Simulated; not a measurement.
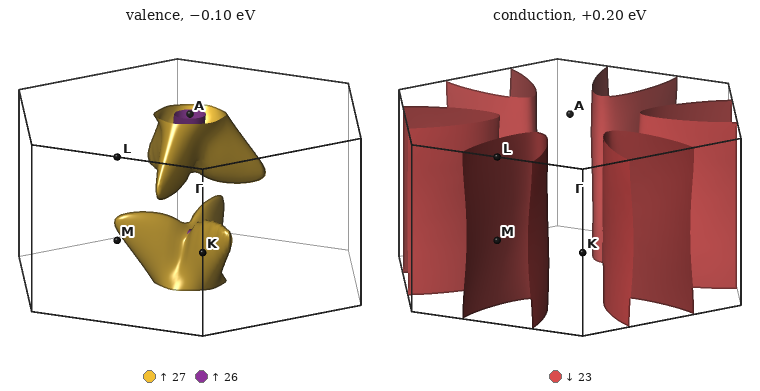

MnI2 (space group P-3m1, No. 164): constant-energy surfaces at both band edges (energies from each edge).

The calculation used an electronic-structure code, DFT PBE, scalar-relativistic, plane waves, PAW; levels and slopes on a dense k mesh at the converged density. Collinear spin polarisation. The levels come from a k mesh of 24×24×14 points. Cell and positions as given, without relaxation (largest force 0.4 eV/Å).

Masses come from a second pass at points close to the extrema; at the energies drawn a band may no longer be parabolic.

Q: What kind of gap has this crystal, and what size does the calculation give?

A: The gap is indirect, 1.16 eV at this level of theory, which underestimates gaps and can reorder valleys that lie close.

Q: Give the valleys and their effective masses.

A: Valence band (extrema up to 0.10 eV from the edge): one maximum at A (spin up), two bands meeting there. Spin-up band 27 forms the valence edge; spin-up band 26 meets it there.
Conduction band (extrema up to 0.20 eV from the edge): three equivalent minima at M (spin down), nearly flat in one direction, with masses 0.48 and 3.64 mₑ across. Spin-down band 23 forms the conduction edge. The surfaces also take in L, where this band lies 0.01 eV above its edge, so they needn't be separate pockets.

Where one band's surface lies inside another's, the outer one hides all or part of it.

The run ends with a net moment of 5.0 μB a cell, the order reached from its starting moments, not necessarily the lowest. Spin-orbit coupling, left out here, can change the gap, its kind, the place of the band edges and the masses, since the compound holds I.

Cost: the run behind this (3 atoms in its input) took 4.2 min of wall time on one thread of Arm Neoverse V1, with a peak memory of 2.1 GiB. The command was `dft run input.yaml --threads 1 --pin off --max-ram 3072MiB --backend cpu --events-out ev --progress --plain --runs-dir out`. The host was shared with other jobs. The program was a development build.
